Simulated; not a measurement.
System: a slab cut from WS₂ (slab content W₇S₁₄), space group R3m (No. 160).

Structure:
```xyz
3
Lattice="1.5738 0.9086 6.3705 -1.5738 0.9086 6.3705 0.0000 -1.8173 6.3705" Properties=species:S:1:pos:R:3 pbc="T T T"
W     0.0000    0.0000   -0.0128
S     0.0000    0.0000   14.2946
S     0.0000    0.0000   11.1612
```

One of the inputs:
```
crystal:
  lattice:
    - [5.4518149095, 0.0, 0.0]
    - [1.8172716365, 6.3704647456, 0.0]
    - [0.0, 0.0, 24.4428204167]
  atoms:
    - { symbol: W, position: [0.5006715137, 0.997985459, 0.3068385674] }
    - { symbol: S, position: [0.7520369687, 0.243889094, 0.3068385674] }
    - { symbol: S, position: [0.9159915176, 0.7520254471, 0.3068385674] }
    - { symbol: W, position: [0.0006715137, 0.997985459, 0.3712257116] }
    - { symbol: S, position: [0.2520369687, 0.243889094, 0.3712257116] }
    - { symbol: S, position: [0.4159915176, 0.7520254471, 0.3712257116] }
    - { symbol: W, position: [0.5006715137, 0.997985459, 0.4356128558] }
    - { symbol: S, position: [0.7520369687, 0.243889094, 0.4356128558] }
    - { symbol: S, position: [0.9159915176, 0.7520254471, 0.4356128558] }
    - { symbol: W, position: [0.0006715137, 0.997985459, 0.5] }
    - { symbol: S, position: [0.2520369687, 0.243889094, 0.5] }
    - { symbol: S, position: [0.4159915176, 0.7520254471, 0.5] }
    - { symbol: W, position: [0.5006715137, 0.997985459, 0.5643871442] }
    - { symbol: S, position: [0.7520369687, 0.243889094, 0.5643871442] }
    - { symbol: S, position: [0.9159915176, 0.7520254471, 0.5643871442] }
    - { symbol: W, position: [0.0006715137, 0.997985459, 0.6287742884] }
    - { symbol: S, position: [0.2520369687, 0.243889094, 0.6287742884] }
    - { symbol: S, position: [0.4159915176, 0.7520254471, 0.6287742884] }
    - { symbol: W, position: [0.5006715137, 0.997985459, 0.6931614326] }
    - { symbol: S, position: [0.7520369687, 0.243889094, 0.6931614326] }
    - { symbol: S, position: [0.9159915176, 0.7520254471, 0.6931614326] }
basis:
  ecutwfc: 420
kpoints:
  mp_grid: { grid: [5, 4, 1] }
hamiltonian:
  xc: pbesol
scf:
  occupations: { method: gaussian, width: 0.05 }
output:
  forces: true
  eigenvalues: true
relax:
  adjacent_minimum: "off"
  f_tol: 0.02
  max_steps: 60
efield:
  axis: 3
  dipole_correction: true
  ramp_width: 0.04
```

Run as:
```bash
dft run input.yaml --threads 2 --pin off --max-ram 5120MiB --backend cpu --events-out ev --progress --plain --runs-dir out
```

Calculation: spacing and rumpling of the atomic planes of a slab cut from the relaxed bulk cell along the Miller plane (conventional indices), bottom to top, after all atoms relax, plane waves with PAW datasets, Γ-centred k mesh. Level: PBEsol, no spin polarisation.

- space group in which the indices count: 160
- Miller index h: 1
- Miller index k: 1
- Miller index l: 0
- top plane: WS2
- bottom plane: WS2
- planes: 7
- surface cell: (1, 1)
- slab thickness as cut: 9.44 Å
- vacuum: 15 Å
- surface area: 34.73 Å²
- surface a: 5.452 Å
- surface b: 6.625 Å
- surface angle: 74.1 °
- slab atoms: 21
- wave cutoff: 420 eV
- k mesh: 5×4×1
- occupations: Gaussian
- smearing width: 0.05 eV
- boundary: dipole corrected

Describe the result: the spacing change of each pair of planes. The cases: 1–2; 2–3; 3–4; 4–5; 5–6; 6–7.

The least value, −0.048 Å, is that of 1–2 and 6–7, and the largest, 0.023 Å, that of 3–4 and 4–5. In rising order: 1–2 (−0.048), 6–7 (−0.048), 2–3 (−0.012), 5–6 (−0.012), 3–4 (0.023), 4–5 (0.023), in Å. The spacing to next, in Å, is 1.526 for 1–2, 1.562 for 2–3, 1.597 for 3–4, 1.597 for 4–5, 1.562 for 5–6 and 1.526 for 6–7.

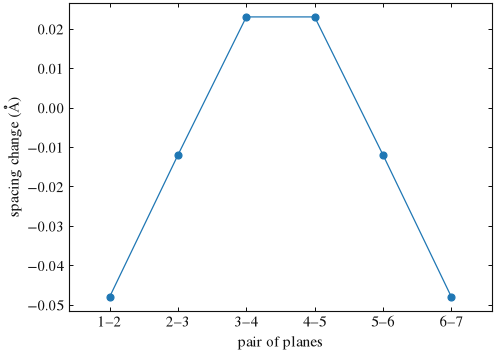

Limits of the calculation: a crossing between the sampled k points may be missed; odd k mesh can miss points on the zone edge; xc potential rough in thin density.

Wall times with 21 atoms in the input, where recorded: PBEsol single point, 90 s; PBEsol relaxation, 8.3 min. They ran on 2 threads of Arm Neoverse V2. Each time covers all that its run computed. The hosts were shared with other jobs. The program was a development build.
